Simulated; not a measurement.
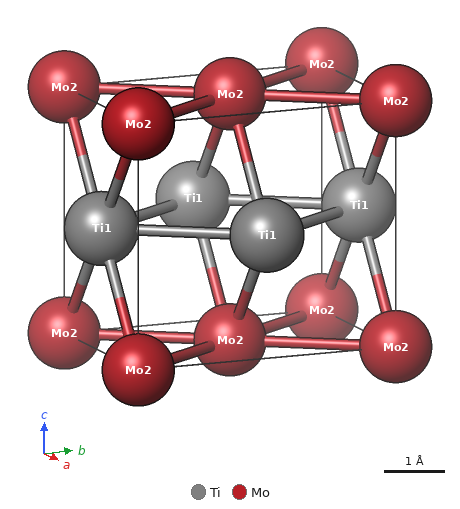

Reference structure: a symmetric starting cell of TiMo. The picture is a ball-and-stick view of the conventional cell (2 times the calculation's cell), seen slightly off an axis. Lengths and directions refer to the drawn axes.

Theory: DFT PBEsol, scalar-relativistic, plane waves, PAW. Settings: plane-wave cutoff 420 eV; k-point mesh 16 × 16 × 10; occupations gaussian; smearing width 0.1 eV; no spin polarisation.

The variant: The cell is strained by +3.5 % along a, +1.0 % along c, −6.8 % along b (volume −2.5 %), the atoms keeping their fractional coordinates. No relaxation follows. The starting cell wasn't computed here and needn't be at equilibrium, so pressure and forces aren't due to the change alone.

### What does the calculation give for the changed structure?

Some distances before and after: Ti–Ti 2.848 → 2.751 Å, Mo–Mo 2.848 → 2.751 Å, Mo–Ti 2.656 → 2.707 Å. The space group stays Cmmm (No. 65). The pressure is −1.6 GPa (not all of it need come from the change, since the unchanged cell can be under pressure at this level too). The principal stresses (compression positive) are 4.2 GPa along b, −1.4 GPa along c, −7.7 GPa along a. All forces vanish by symmetry.

Drawn alike, the variant:

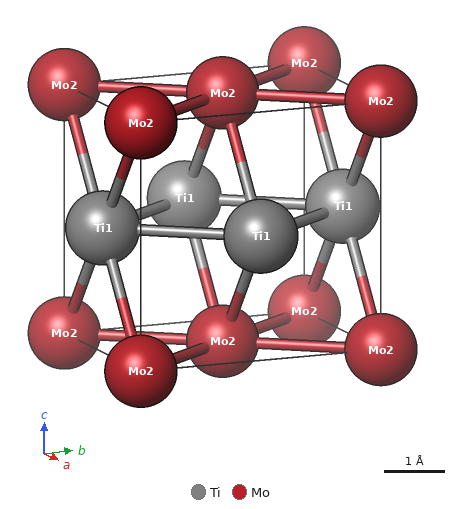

Run time: the PBEsol single point behind this (2 atoms in its input) took 12 s of wall time on one thread (processor not recorded). Command: `dft run input.yaml --threads 1 --pin off --max-ram 1331MiB --backend cpu --events-out ev --progress --plain --runs-dir out`. The program was a development build.
